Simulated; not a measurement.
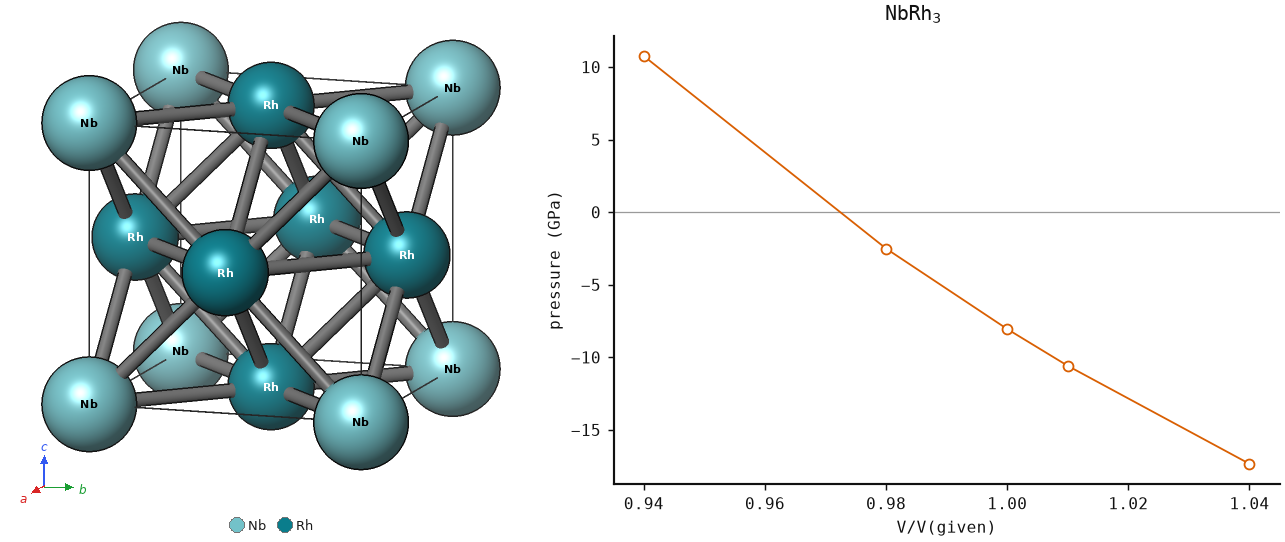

The plot gives the computed pressure against V/V(given) for NbRh₃, space group Pm-3m (No. 221). The conventional cell is drawn beside the plot.

Structure:
```yaml
crystal:
  lattice:
    - [3.85700, 0.00000, 0.00000]
    - [0.00000, 3.85700, 0.00000]
    - [0.00000, 0.00000, 3.85700]
  atoms:
    - { symbol: Nb, position: [0.00000, 0.00000, 0.00000] }
    - { symbol: Rh, position: [0.00000, 0.50000, 0.50000] }
    - { symbol: Rh, position: [0.50000, 0.00000, 0.50000] }
    - { symbol: Rh, position: [0.50000, 0.50000, 0.00000] }
```

How it was computed, with an electronic-structure code: periodic Kohn-Sham DFT of a crystal at fixed atoms, scaled to the stated factor times the given cell; pressure positive in compression. Level: LDA.

- method: frozen-core PAW
- relativity: scalar
- k mesh: 9×9×9
- occupations: Fermi–Dirac
- smearing width: 0.05 eV
- wave cutoff: 420 eV
- PAW set: soft_2

V(given) is 14.34 Å³/atom.

From this curve and the settings, what does the calculation give for the largest field gradient Vzz at the same points?

The largest field gradient Vzz rises from −3.253 1e21 V/m² at V/V(given) 0.94 to −2.185 1e21 V/m² at 1.04.

| V/V(given) | largest field gradient Vzz (1e21 V/m²) |
| --- | --- |
| 0.94 | −3.253 |
| 0.98 | −2.737 |
| 1.00 | −2.529 |
| 1.01 | −2.435 |
| 1.04 | −2.185 |

Caveats: PAW files made with PBE; field gradient without spin-orbit coupling on heavy atoms; no gap: field gradients move with the k mesh.

Cost: 5 timed runs behind this (inputs of 4 atoms) needed 4.8 to 23 s of wall time each (median 4.8 s), on one thread of Arm Neoverse V2. Launch command: `dft run input.yaml --threads 1 --pin off --max-ram 4096MiB --backend cpu --events-out ev --progress --plain --runs-dir out`. The hosts were shared, and the program was a development build.
